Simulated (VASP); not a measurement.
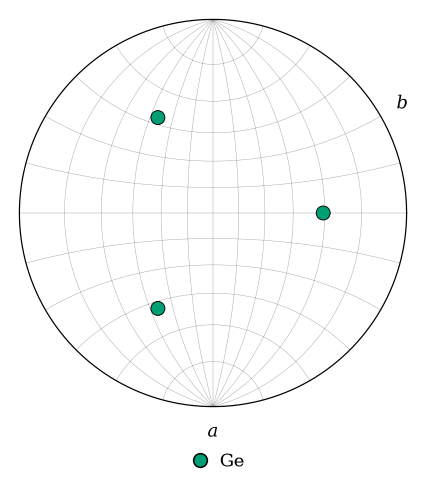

Directions from one tellurium atom at (1/3, 2/3, 0.195) to its bonded neighbours, in stereographic projection down c (filled: above the plane of the page or in it, open: below). Crystal: GeTe, a cell listed in the Materials Project, as set up for an electronic-structure calculation. The drawing is computed from the coordinates (standard cell, symmetry found to 0.002 Å).

Neighbours are counted up to 3.15 Å for Ge.

```yaml
crystal:
  lattice:
    - [4.18899, 0.00000, 0.00000]
    - [-2.09449, 3.62777, 0.00000]
    - [0.00000, 0.00000, 11.03708]
  atoms:
    - { symbol: Te, position: [0.33333, 0.66667, 0.19544] }
    - { symbol: Ge, position: [0.66667, 0.33333, 0.32556] }
    - { symbol: Te, position: [0.00000, 0.00000, 0.52878] }
    - { symbol: Ge, position: [0.33333, 0.66667, 0.65889] }
    - { symbol: Te, position: [0.66667, 0.33333, 0.86211] }
    - { symbol: Ge, position: [0.00000, 0.00000, 0.99222] }
```

> How many neighbours are there, and at what angles?

3: 3 Ge at 2.81 Å. Angles between bonds: 96° (3×).

> What is the site's symmetry in the crystal?

Point group 3m (C3v), order 6: one threefold axis, three mirror planes. In R3m, No. 160, hexagonal axes this is Wyckoff position 3a.

Cost: the PBE single point behind this (2 atoms in its input) took 46 s on one MPI rank of Intel Xeon 6975P-C (Granite Rapids). Launch command: `mpirun -np 1 vasp_std > vasp.out`. The host was shared with other jobs.
